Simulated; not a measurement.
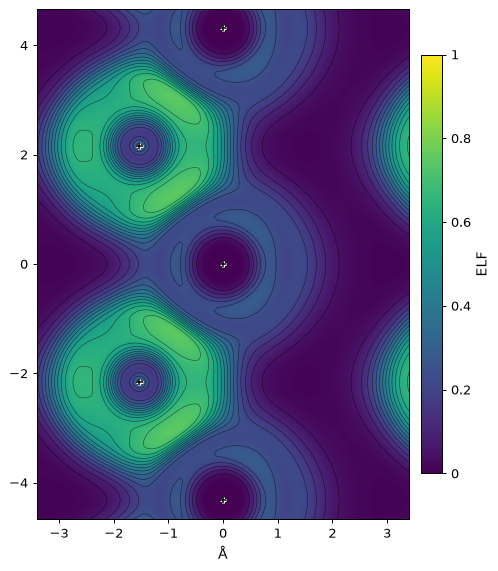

The ELF on a plane through atoms (crosses mark nuclei in the plane).

The calculation used DFT PBE+D3(BJ), scalar-relativistic, plane waves, PAW.

Candidates:
A. In₃As₃H₂ (slab), a = 8.64 Å, b = 6.11 Å, c = 21.75 Å, α = 90.00°, β = 90.00°, γ = 90.00°. Relaxed with some atoms or directions held in place (force components of up to 0.6 eV/Å remain).
B. InAs, a = 6.11 Å, b = 6.11 Å, c = 6.11 Å, α = 90.00°, β = 90.00°, γ = 90.00°. Space group F-43m.
C. NiO₂, a = 4.87 Å, b = 2.81 Å, c = 4.76 Å, α = 90.00°, β = 109.74°, γ = 90.00°. Space group C2/m; computed without spin polarisation.

Q: Which candidate gave the map?

A: Candidate B: InAs on the (101) plane of the conventional cell, which holds In and As. In–As (2.65 Å): the ELF peaks at about 0.75 between the atoms.

Time and hardware: 3 timed runs behind this (inputs of 2 to 16 atoms) took 4.5 s to 2.3 min of wall time each, on 1 to 8 threads of various AMD EPYC, Arm Neoverse and Intel Xeon processors. The hosts were shared with other jobs. The program was a development build.
